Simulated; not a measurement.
System: AlCo₃.

Input file:

```
crystal:
  lattice:
    - [3.3186877435, 0.0, 0.0]
    - [0.0, 3.3186877435, 0.0]
    - [0.0, 0.0, 3.3186877435]
  atoms:
    - { symbol: Al, position: [0.0, 0.0, 0.0] }
    - { symbol: Co, position: [0.5, 0.5, 0.0] }
    - { symbol: Co, position: [0.5, 0.0, 0.5] }
    - { symbol: Co, position: [0.0, 0.5, 0.5] }
basis:
  ecutwfc: 420
kpoints:
  mp_grid: { grid: [12, 12, 12] }
hamiltonian:
  xc: pbesol
scf:
  occupations: { method: gaussian, width: 0.1 }
  lower_state_search: "off"
output:
  forces: true
  stress: true
  eigenvalues: true
  write_density: true
  write_potential: true
  elf: true
  volumetric_format: npy
```

Launched as:

```sh
dft run input.yaml --threads 1 --pin off --max-ram 2560MiB --backend cpu --events-out ev --progress --plain --runs-dir out
```

Below, planes, directions and counts refer to the conventional cell (a = 3.32 Å, b = 3.32 Å, c = 3.32 Å, α = 90.00°, β = 90.00°, γ = 90.00°).

Space group Pm-3m; a cell that goes back to a database of computed crystals (as listed there, or changed since), not necessarily the ambient phase; computed pressure about 49 GPa in this cell; computed without spin polarisation.

Method: DFT PBEsol, scalar-relativistic, plane waves, PAW.

Question: What can the converged valence pseudo-density and electron localisation function tell about the bonding?

Answer: Al–Co (2.35 Å): ρ at the midpoint is about 0.4 e/Å³; the ELF is about 0.35 at the midpoint.

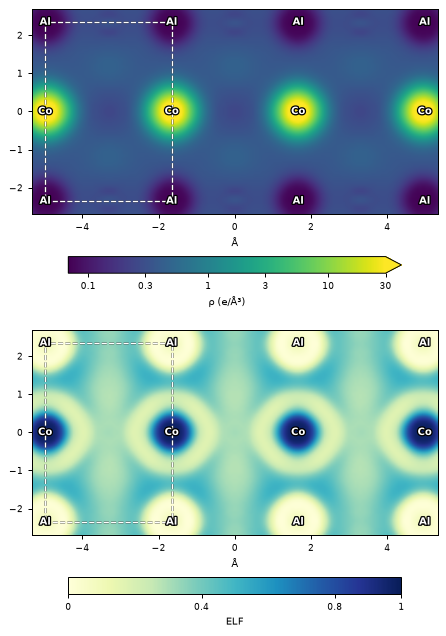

Computed valence pseudo-density and electron localisation function on the (101) plane of the conventional cell, in this order. 

Core electrons are frozen (PAW), and the valence fields are smoothed inside the atomic spheres.

Timing: the PBEsol single point behind this (4 atoms in its input) took 7 s of wall time on one thread of Intel Xeon Platinum 8375C (Ice Lake), with a peak memory of 0.42 GiB. The host was shared with other jobs. The program was a development build.
